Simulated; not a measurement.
## Run report: W, single-point calculation

System: W (Im-3m, 1 atom in the cell).
Method: DFT PBE, scalar-relativistic, plane waves, PAW, no spin polarisation.

The structure derives from an entry of the Crystallography Open Database.

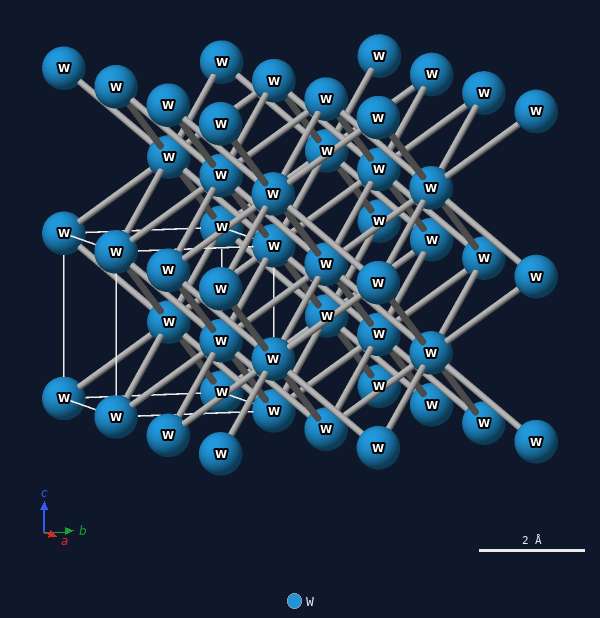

*The structure (ball-and-stick view of the cell 2 times as large as that of the calculation, set on its symmetry axes, repeated 3 × 2 × 2, seen slightly off an axis).*

### Results in brief

| quantity | value |
| --- | --- |
| outcome | converged |
| space group (tolerance 0.01 Å) | Im-3m (229) |
| electrons treated | 14 |
| free energy | −10384.8252 eV |
| Fermi energy | 21.946 eV |
| gap on the k-point mesh | none (metallic) |
| pressure | −3.04 GPa |
| largest force (length of the vector) | under 0.001 eV/Å |
| hardware | 1 thread of Arm Neoverse V2, 24 GiB of memory available, shared host |
| wall time | 4 s |
| peak memory | 0.34 GiB |

Spin–orbit coupling is left out, which matters for W.

### Input
```yaml
crystal:
  lattice:
    - [-1.5973, 1.5973, 1.5973]
    - [1.5973, -1.5973, 1.5973]
    - [1.5973, 1.5973, -1.5973]
  atoms:
    - { symbol: W, position: [0.0, 0.0, 0.0] }
basis:
  ecutwfc: 420
kpoints:
  mp_grid: { grid: [24, 24, 24] }
hamiltonian:
  xc: pbe
scf:
  occupations: { method: gaussian, width: 0.15 }
output:
  forces: true
  stress: true
  eigenvalues: true
  write_density: true
  write_potential: true
  elf: true
  volumetric_format: npy
```

Run as:
```bash
dft run input.yaml --threads 1 --pin off --max-ram 2560MiB --backend cpu --events-out ev --progress --plain --runs-dir out
```

### Log
```
Engine: dft, aarch64-unknown-linux-gnu
Pseudopotentials: kind: paw
Pseudopotential: W, paw, valence charge 14, recommended cutoff 420 eV (normal), W.paw
Functional definition: PBE
  parameter kappa = 0.804
  parameter beta = 0.06672455060314922
  exchange = pbe_x(kappa = kappa, mu = beta*pi^2/3)
  correlation = pbe_c(beta = beta)
Crystal: 1 atoms, lattice volume = 16.301 Å³
Basis set: ecut = 420 eV, 321 PW (Γ), exchange–correlation on 40×40×40 points (8 copies of the dense FFT grid, shifted against one another)
Bands: 11, of which v1, the nominal top of the filled ones, is band 7 counted from 1 (6 counted from 0)
Symmetry: 48 space group operations
Space group: Im-3m (ITA 229), of the structure as read, at distance tolerance 2.5e-5 Å
k-points: 413 of 13824
Non-local potential: W, projectors of the file, l = 0: 3, l = 1: 2, l = 2: 2, l = 3: 1
PAW form: soft (Blöchl's): semilocal exchange-correlation on the pseudo side does not see the compensation charge
PAW one-centre angular grid: W, 590 points (default); XC on 64 Gauss nodes
Initial density: superposition of atomic densities (neutral atoms: chi_scale 0, normalization atom), corrected by the library's trained network
Initial wavefunctions: pseudopotential atomic-orbital guess
Functional: x = pbe(κ = 0.804, μ = 0.2195149727645171), c = pbe(β = 0.06672455060314922)
SCF iter   1: F=—  HF=-10384.825417 eV  |F-HF|=—  |Δ(HF+E_count)|=         —  Δρ=1.54e-3  dr2=1.27e-4  ethr=1.77e-3  ⟨swp⟩=5.0  Hψ=24000  notcnv=0
preconditioner: auto → none  [metal: Δε(μ)=0.008 eV  Ē_g=8.795 eV  σ=0.150 eV  W_gap=0.03  n_scr=0 (ndim 8)  ℏωp=22.5 eV  f_vac=0.000  D(μ)=0.38/eV (n_scr^D=0)]
SCF iter   2: F=—  HF=-10384.825196 eV  |F-HF|=—  |Δ(HF+E_count)|=   2.21e-4  Δρ=8.07e-4  dr2=3.29e-5  ethr=9.08e-7  ⟨swp⟩=2.2  Hψ=10257  notcnv=0
SCF iter   3: F=—  HF=-10384.825226 eV  |F-HF|=—  |Δ(HF+E_count)|=   2.95e-5  Δρ=1.80e-4  dr2=4.08e-6  ethr=2.35e-7  ⟨swp⟩=2.0  Hψ=7005  notcnv=0
SCF iter   4: F=—  HF=-10384.825224 eV  |F-HF|=—  |Δ(HF+E_count)|=   1.91e-6  Δρ=5.27e-5  dr2=1.70e-7  ethr=2.91e-8  ⟨swp⟩=2.0  Hψ=6617  notcnv=0
SCF iter   5: F=—  HF=-10384.825224 eV  |F-HF|=—  |Δ(HF+E_count)|=   1.89e-8  Δρ=4.06e-5  dr2=1.88e-7  ethr=1.21e-9  ⟨swp⟩=1.0  Hψ=4523  notcnv=0
SCF iter   6: F=-10384.825224 eV  HF=-10384.825224 eV  |F-HF|=1.62e-8  |Δ(HF+E_count)|=   8.00e-8  Δρ=1.29e-5  dr2=1.94e-8  ethr=7.14e-10  ⟨swp⟩=6.1  Hψ=25074  notcnv=0
SCF 1 converged in 6 iterations: F = -10384.825224 eV  dr2 = 1.94e-8
  greatest PAW one-centre occupation: 1.000 electrons in one spin orbital (limit 2), on the W atom at site 0 (counted from 0), in its partial waves of l = 0
```

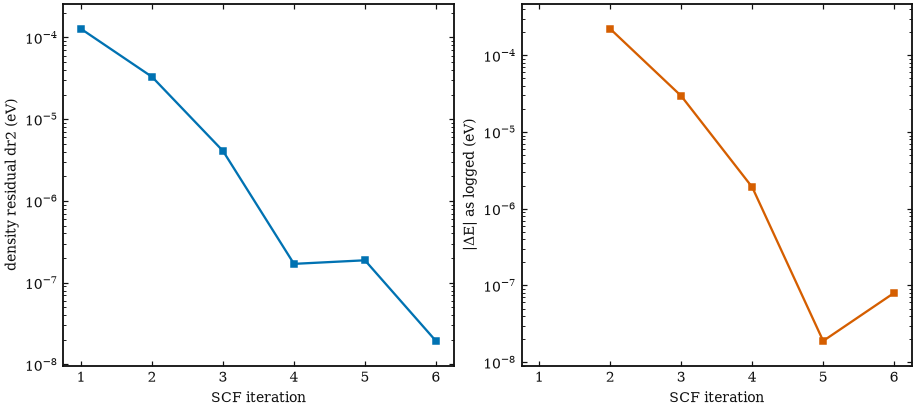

*Convergence of the self-consistent field: density residual dr2 and size of the energy change against the SCF iteration.*

The residual falls almost steadily, with no more than small rises.

```
SCF converged after 6 iterations
Free energy (F): -10384.825224 eV
Harris-Foulkes:  -10384.825224 eV  (|F-HF|=1.62e-8)
Internal energy: -10384.820933 eV  (E = F + TS)
E sigma→0 (E₀):  -10384.823078 eV
Entropy (-TS):   -0.004291 eV (-4.291 meV/atom)
Fermi energy:    21.946311 eV
--- Per-component energies (eV) ---
  E_band       = -91.010523
  E_kinetic    = 448.981437
  E_local      = -617.891422  (includes V_loc(G=0)·N_el)
  E_nonlocal   = 0.198540
  E_hartree    = 220.457846
  E_xc         = -266.653745
  E_vxc        = -238.408017  (∫ρ·V_xc dr)
  E_paw        = -8562.338299  (= ΣΔE_a)
  E_vpaw       = -124.810588  (= ΣTr[D̂ρ^β])
  E_aug_tail   = -0.000067  (compensation charges beyond the density's cutoff)
  E_ewald      = -1607.575222
  E_smearing   = -0.004291  (= −TS)
  E_closure    = 0.000000  (closes the sum)
  Σ components = -10384.825224   (vs F -10384.825224, Δ=0.00e0)
--- Forces (eV/Å), atoms counted from 1 ---
  atom   1  W      0.00000000    -0.00000000     0.00000000
  max |Σ_I F_I| component: 2.88e-32 eV/Å
--- Stress (GPa, compression-positive) ---
       -3.039144      -0.000000      -0.000000
        0.000000      -3.039144      -0.000000
       -0.000000      -0.000000      -3.039144
  P = ⅓ Tr σ = -3.0391 GPa (-30.391 kbar)
--- Band table (eV; the first three rows and the last of 413) ---
  k-point 0: bands = ["-52.2292", "-15.8690", "-15.8690", "-15.8690", "12.4414", "20.7222", "20.7222", "20.7222", "24.1004", "24.1004", "36.3619"]
  k-point 1: bands = ["-52.2272", "-15.8906", "-15.8758", "-15.8691", "12.5232", "20.6726", "20.7123", "20.8009", "24.0189", "24.1012", "36.4316"]
  k-point 2: bands = ["-52.2213", "-15.9537", "-15.8956", "-15.8693", "12.7640", "20.5306", "20.6736", "21.0354", "23.8152", "24.1057", "36.6220"]
  k-point 412: bands = ["-52.0209", "-16.6968", "-16.6968", "-16.6968", "16.2985", "16.2985", "26.8741", "26.8741", "26.8741", "29.9394", "29.9394"]
```

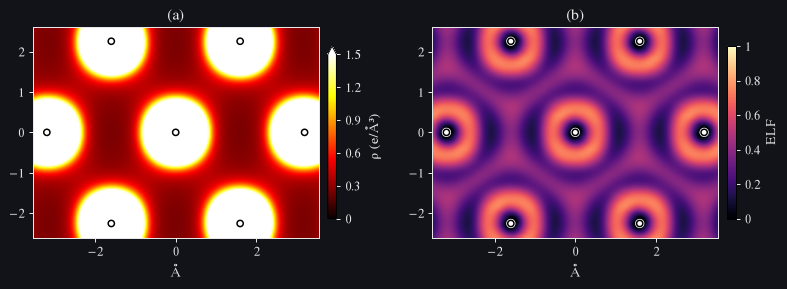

*(a) valence pseudo-density; (b) ELF on the (101̄) plane of the conventional cell. Circles mark the nuclei in the plane (W).*

The section cuts through W sites. W–W (2.77 Å): ρ at the midpoint is about 0.4 e/Å³; the ELF is about 0.40 at the midpoint, as expected for metallic bonding. Away from the nuclei the density in this plane falls to 0.26 e/Å³ at its lowest. The strong features right at W lie inside the PAW spheres (semicore, d or f shells) and say nothing about bonding. The plotted fields are those of the smooth pseudo-waves, so they aren't physical inside the PAW spheres.

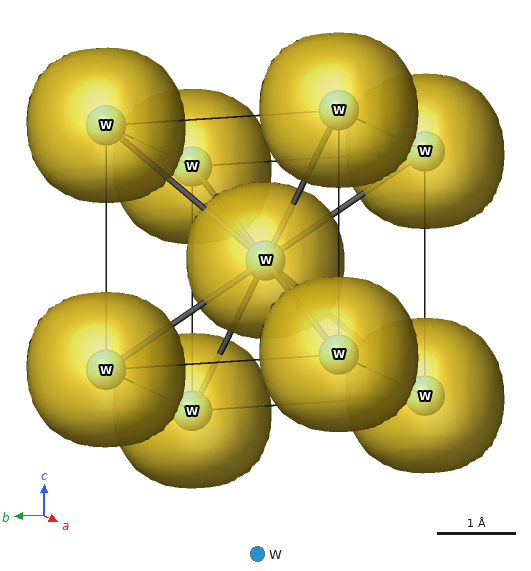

*Isosurface of the valence pseudo-density at 0.6 e/Å³ (yellow), seen at an oblique angle. Sticks mark near contacts. The outline is the cell set on symmetry axes.*

At this value the density breaks into separate islands; it holds about 70 % of the electrons treated as valence (semicore included). It is pinched off along the W–W (2.77 Å) contacts. On the grid the lowest density along these lines, outside the cores, is 0.4 e/Å³ (W–W, 2.77 Å).

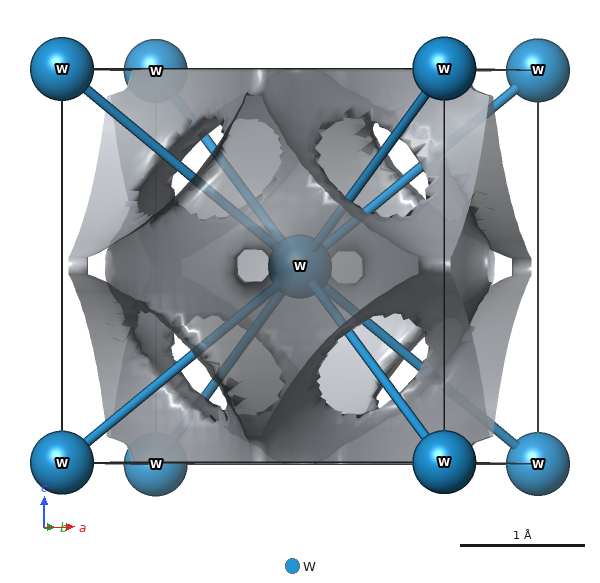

*Isosurface of the ELF at 0.4 (grey), seen at an oblique angle. Only the valence region is drawn (cores and ρ < 0.01 e/Å³ removed). Sticks mark near contacts. The outline is the cell set on symmetry axes.*

Values along some short contacts: W–W (2.77 Å): the ELF is about 0.40 at the midpoint (metallic bonding.
